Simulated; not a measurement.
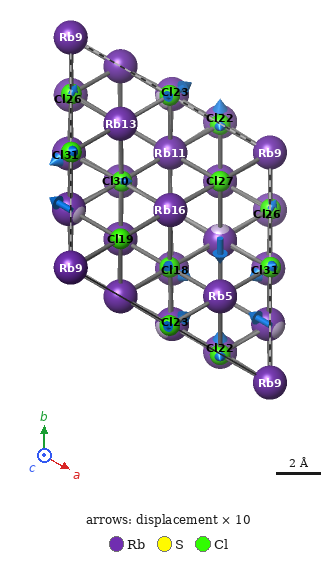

A relaxation of a defect cell of composition Rb16SCl15 (cell charge −1). The starting structure is drawn faded, the final one solid; blue arrows show the displacements, magnified 10 times.

Style: ball-and-stick. Shown: the cell of the calculation, along the c axis.

Case: S on a Cl site (b), charge -1, atoms relaxed at the host's cell.

All numbers below come from DFT PBEsol, scalar-relativistic, plane waves, PAW. Set-up: plane-wave cutoff 420 eV; k-point mesh 2 × 2 × 2; occupations gaussian; smearing width 0.01 eV; mesh shifted by (0.5, 0.5, 0.5); no spin polarisation; atoms relaxed in a fixed cell; force threshold 0.025 eV/Å; at most 45 steps.

### What happened in the run?

After 1 accepted move (2 points after the start) the energy has fallen by 0.280 eV per cell of the calculation. Largest force component: 0.47 eV/Å at the start, 0.0025 eV/Å at the end. 1 step only repeated the SCF at the same geometry. The largest moves, 0.15 Å, are those of Rb atoms. Largest moves by element: Rb 0.15 Å, Cl 0.06 Å. S stays in place. The cell stays as it was. Some distances before and after: Rb–S 3.301 → 3.155 Å, Cl–Rb 3.239 → 3.385 Å, Cl–Rb 3.272 → 3.316 Å, Cl–Rb 3.268 → 3.229 Å. Bond angles that change, for instance: Rb–Cl–Rb 91.0° → 84.6°, Cl–Rb–Cl 179.0° → 174.6°, S–Rb–Cl 89.5° → 92.7°. The run took about 80 core-seconds on a shared host.

Limits of the set-up: the cell is charged, on a uniform background, and energies carry no finite-size correction.
